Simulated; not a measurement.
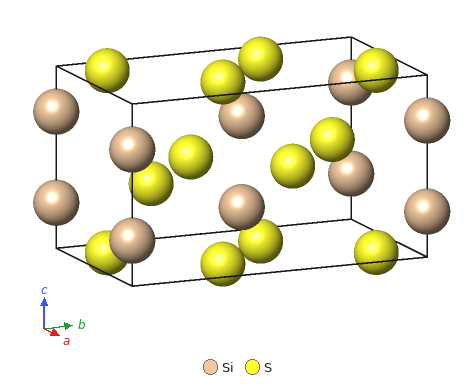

A spheres-only rendering, viewed slightly off an axis. The parallelepiped is the conventional unit cell.

The box has a = 5.534 Å, b = 9.544 Å, c = 5.524 Å, α = 90.00°, β = 90.00°, γ = 90.00°.

> What is the chemical formula?

SiS2. The cell holds 4 Si, 8 S, counting shared atoms by their share.

> Which of the Bravais lattices applies?

Body-centred orthorhombic.

> What is the Hermann-Mauguin symbol of the space group?

Ibam (No. 72), with Si on 4a and S on 8j.

Source of the structure: a structure listed in the Materials Project. Earlier steps of the study may have refined or changed the cell and positions. The program was used for an electronic-structure calculation on it.

Cost: the PBE0 single point behind this (6 atoms in its input) took 2 min (wall time) on one NVIDIA H100 GPU, with 2 threads of AMD EPYC 7R13 (Zen 3). The host was shared with other jobs. The program was a development build.
